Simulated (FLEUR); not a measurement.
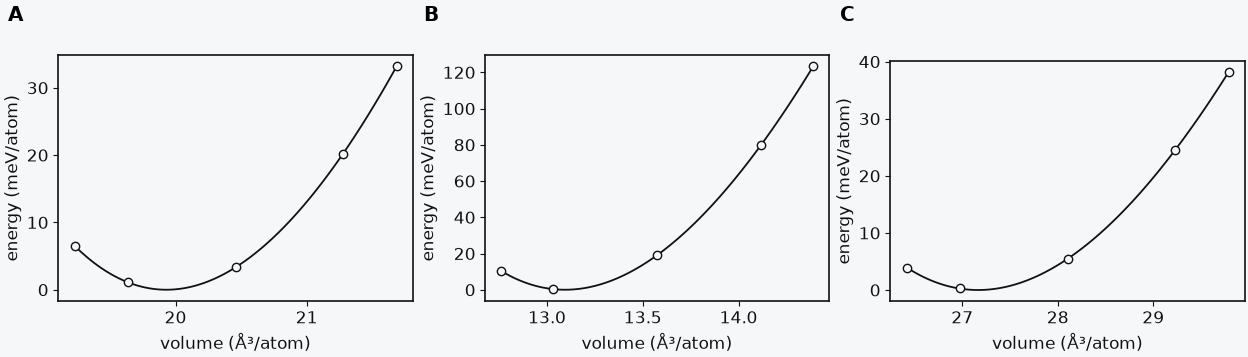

Each panel shows the energy against volume for one of these solids: CdSe, P6_3mc (No. 186); P, Cmce (No. 64); Ru, P6_3/mmc (No. 194).

Computed with FLEUR MaX-R8.1 (patched build s14): all-electron LAPW DFT, no spin polarisation; energies at scaled volumes of the given cell, shape and fractions fixed, counted from the fit's minimum, third-order Birch-Murnaghan fit. Level: PZ.

Match the panels to the solids.

A is P (energy from 1.09 meV/atom to 33.17 meV/atom, V0 19.93 Å³/atom, B0 79.9 GPa); B is Ru (energy from 0 meV/atom to 123 meV/atom, V0 13.09 Å³/atom, B0 372 GPa); C is CdSe (energy from 0.29 meV/atom to 38.13 meV/atom, V0 27.17 Å³/atom, B0 58 GPa).

For CdSe, limits of the calculation: shape and atomic fractions are frozen while scaling, which makes layered, chain and framework solids too stiff.

For P, limits of the calculation: shape and atomic fractions are frozen while scaling, which makes layered, chain and framework solids too stiff.

For Ru, limits of the calculation: shape and atomic fractions are frozen while scaling, which makes layered, chain and framework solids too stiff.
